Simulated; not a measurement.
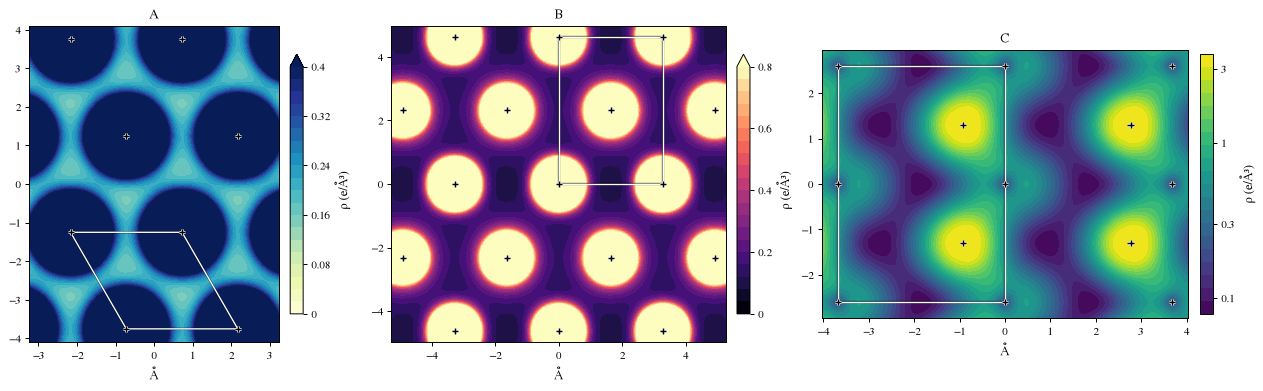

The valence charge density (pseudo) of 3 systems, each on a plane through atoms (crosses mark nuclei in the plane).

Level of theory: DFT, LDA, PAW with the program's default frozen-core files, scalar-relativistic.

System 1: ScCu, the (011) plane of the conventional cell. Space group Pm-3m; computed pressure about −9 GPa in this cell; computed without spin polarisation.

System 2: Ag, the (001) plane of the conventional cell. Space group P6₃/mmc; computed pressure about −7 GPa in this cell.

```
Ag
1.0
     2.89040    0.00000    0.00000
    -1.44520    2.50316    0.00000
     0.00000    0.00000    4.72526
Ag
2
Direct
  0.33333 0.66667 0.25000
  0.66667 0.33333 0.75000
```

System 3: BN, the (101) plane of the conventional cell. Space group F-43m; computed pressure about −30 GPa in this cell.

```xyz
8
Lattice="3.6859 0.0000 0.0000 0.0000 0.0000 -3.6859 0.0000 3.6859 0.0000" Properties=species:S:1:pos:R:3 pbc="T T T"
B     1.8430    0.0000   -1.8430
B     0.0000    1.8430   -1.8430
B     0.0000    0.0000    0.0000
B     1.8430    1.8430    0.0000
N     2.7644    0.9215   -2.7644
N     0.9215    2.7644   -2.7644
N     0.9215    0.9215   -0.9215
N     2.7644    2.7644   -0.9215
```

> Which map belongs to which system?

Panel A is system 2, Ag: the plane holds Ag. Ag–Ag (2.89 Å): ρ is about 0.21 e/Å³ halfway. Panel B is system 1, ScCu: the plane holds Sc and Cu. Sc–Cu (2.84 Å): the density is about 0.18 e/Å³ at the midpoint. Panel C is system 3, BN: the plane holds B and N. B–N (1.60 Å): ρ is about 1.3 e/Å³ halfway.

Run times: 3 timed runs behind this (inputs of 2 atoms) needed 1.4 to 4.2 s of wall time each, on one thread of Intel Xeon Platinum 8488C (Sapphire Rapids). Launch command: `dft run input.yaml --threads 1 --pin off --max-ram 3072MiB --backend cpu --events-out ev --progress --plain --runs-dir out`. The hosts were shared, so the times are rough. The program was a development build.
